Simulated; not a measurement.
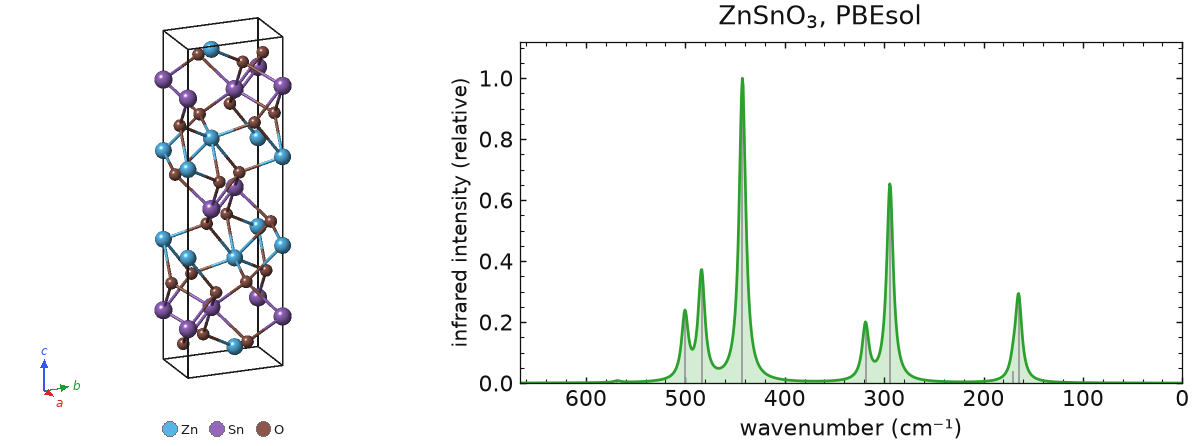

The figure shows the infrared spectrum of the zone-centre phonons for ZnSnO₃, space group R-3 (No. 148). Lines are broadened by Lorentzians of 8 cm⁻¹ full width; the spectrum is scaled to its strongest line. These are zero-field (TO) frequencies; inactive modes don't show. The conventional cell is drawn beside the plot.

Starting cell:
```
CELL_PARAMETERS angstrom
2.65383 1.53219 4.67522
-2.65383 1.53219 4.67522
0.00000 -3.06438 4.67522
ATOMIC_POSITIONS crystal
Zn 0.36501 0.36501 0.36501
Zn 0.63499 0.63499 0.63499
Sn 0.14918 0.14918 0.14918
Sn 0.85082 0.85082 0.85082
O 0.04964 0.44636 0.75765
O 0.75765 0.04964 0.44636
O 0.44636 0.75765 0.04964
O 0.95036 0.55364 0.24235
O 0.55364 0.24235 0.95036
O 0.24235 0.95036 0.55364
```

Method: perturbation theory at the zone centre of a relaxed insulator, optical modes (intensities summed over a level), dielectric tensors and Born charges, a negative frequency is imaginary, spin-unpolarised plane waves. Level: PBEsol.

- periodic directions: 3
- potentials: PAW
- wave cutoff: 420 eV
- k mesh: 4×4×4

Q: Which are the strongest infrared lines?

A: The strongest infrared line is at 442.5 cm⁻¹, followed by 294.1 (65 % of it), 483.7 (35 % of it) and 164.7 (28 % of it).

Caveats: response not fully shown to be converged on the k mesh.

The computed values:

| frequency (cm⁻¹) | degeneracy | infrared ((debye/Å)²/amu) |
| --- | --- | --- |
| 113.1 | 1 | 0 |
| 162.8 | 2 | 0 |
| 162.9 | 1 | 0 |
| 164.7 | 1 | 15.8 |
| 169.8 | 2 | 2.32 |
| 227.6 | 2 | 0 |
| 282.0 | 2 | 0 |
| 294.1 | 2 | 36.8 |
| 318.7 | 1 | 10.4 |
| 372.6 | 1 | 0 |
| 411.6 | 2 | 0 |
| 442.5 | 2 | 56.5 |
| 483.7 | 1 | 20 |
| 500.4 | 2 | 12.3 |
| 521.2 | 1 | 0 |
| 568.4 | 1 | 0.329 |
| 598.3 | 2 | 0 |
| 606.6 | 1 | 0 |

The PBEsol phonon run behind this took 2.4 min on 4 threads of Arm Neoverse V1, with a peak memory of 1.4 GiB. Command: `dft run input.yaml --threads 4 --pin off --max-ram 6451MiB --backend cpu --events-out ev --progress --plain --runs-dir out`. The host was shared, so the time is rough. The program was a development build.
